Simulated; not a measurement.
Input of the run:

```
crystal:
  lattice:
    - [3.8455650076, 0.0, 0.0]
    - [0.0, 5.4384501888, 0.0]
    - [0.0, 0.0, 24.6139125191]
  atoms:
    - { symbol: Ga, position: [0.5, 0.5, 0.3047057226] }
    - { symbol: P, position: [0.0, 0.25, 0.3047057226] }
    - { symbol: Ga, position: [0.0, 0.0, 0.3828234336] }
    - { symbol: P, position: [0.5, 0.75, 0.3828234336] }
    - { symbol: Ga, position: [0.5, 0.5, 0.4609411445] }
    - { symbol: P, position: [0.0, 0.25, 0.4609411445] }
    - { symbol: Ga, position: [0.0, 0.0, 0.5390588555] }
    - { symbol: P, position: [0.5, 0.75, 0.5390588555] }
    - { symbol: Ga, position: [0.5, 0.5, 0.6171765664] }
    - { symbol: P, position: [0.0, 0.25, 0.6171765664] }
    - { symbol: Ga, position: [0.0, 0.0, 0.6952942774] }
    - { symbol: P, position: [0.5, 0.75, 0.6952942774] }
basis:
  ecutwfc: 420
kpoints:
  mp_grid: { grid: [7, 5, 1] }
hamiltonian:
  xc: pbesol
scf:
  occupations: { method: gaussian, width: 0.05 }
output:
  forces: true
  stress: true
  eigenvalues: true
  write_density: true
  write_potential: true
  elf: true
  volumetric_format: npy
efield:
  axis: 3
  dipole_correction: true
  ramp_width: 0.04
```

Command:
```bash
dft run input.yaml --threads 1 --pin off --max-ram 2560MiB --backend cpu --events-out ev --progress --plain --runs-dir out
```

What does the potential across the slab give for the band edges against vacuum?

From the vacuum level at the right face the ionisation potential is 4.98 eV and the electron affinity 4.25 eV; the left face gives the same. The slab's gap, their difference before rounding, is 0.72 eV. The two vacuum levels agree, so the slab has no net dipole along its normal. The outermost atoms are 9.6 Å apart, which leaves 15.0 Å of vacuum in a cell 24.6 Å high.

The atoms aren't at rest in this cell (largest force 1.9 eV/Å), so the relaxed material can differ.

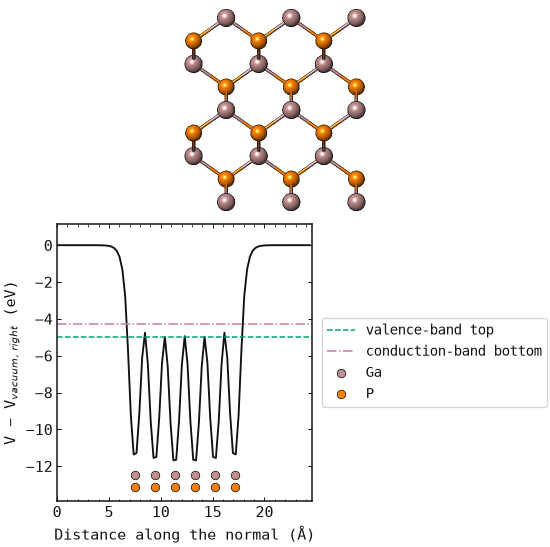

Plane-averaged electrostatic potential energy of an electron across the slab; circles at the bottom mark the heights of the atoms. The structure is drawn too.

Run time: the PBEsol single point behind this (12 atoms in its input) needed 60 s on one thread of Intel Xeon at 2.7 GHz, with a peak memory of 0.75 GiB. The host was shared, so the time is rough. The program was a development build.
